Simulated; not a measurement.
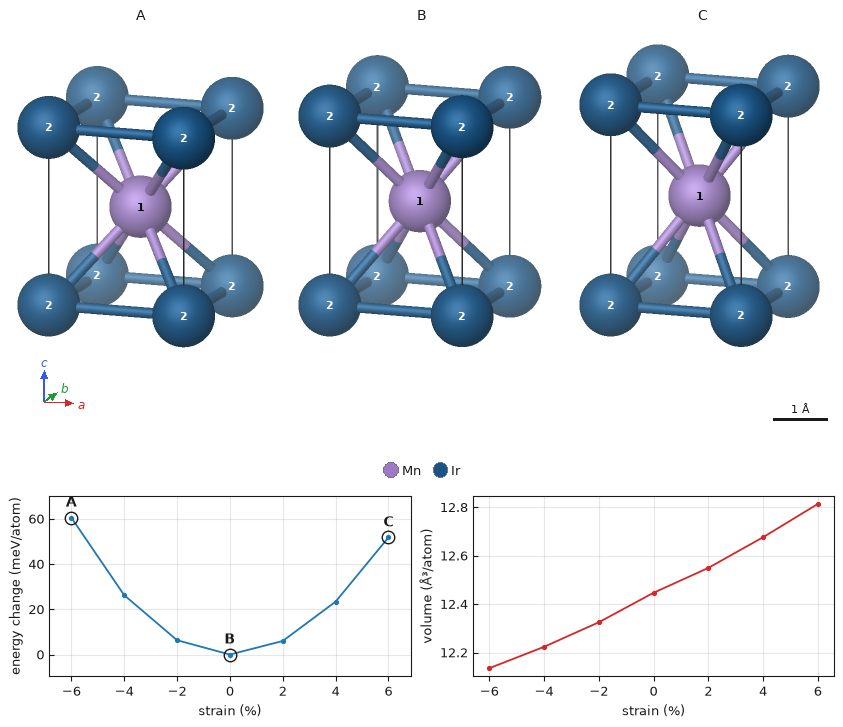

Members of a series of calculations on crystalline MnIr (set up in P4/mmm), marked on the first curve. Style: ball-and-stick. Shown: the cell of the calculation, slightly off an axis.

Level of theory: DFT PBEsol, scalar-relativistic, plane waves, PAW. (plane-wave cutoff 420 eV; k-point mesh 20 × 20 × 14; occupations gaussian; smearing width 0.1 eV; collinear spin)

**Which kind of strain is it, and how does the structure respond?**

Uniaxial strain along c; a, b and atoms relaxed. A (strain −6.0 %): energy change 60.5 meV/atom, volume 12.14 Å³ per atom. B (strain 0.0 %): energy change 0.0 meV/atom, volume 12.45 Å³ per atom. C (strain 6.0 %): energy change 51.8 meV/atom, volume 12.81 Å³ per atom. The rest compares A with C. Cell: a = b 2.673 → 2.586 Å (−3.2 %), c 3.398 → 3.831 Å (+12.8 %). Volume +5.6 %. Among the bonded contacts that change: Ir–Mn 2.541 → 2.648 Å, Mn–Mn 2.673 → 2.586 Å, Ir–Ir 2.673 → 2.586 Å.

Time and hardware: 7 of the runs behind this (inputs of 2 atoms) took 48 s to 3 min of wall time each (median 2.6 min), on one thread of Intel Xeon Platinum 8259CL (Skylake/Cascade Lake). The hosts were shared, and the program was a development build.
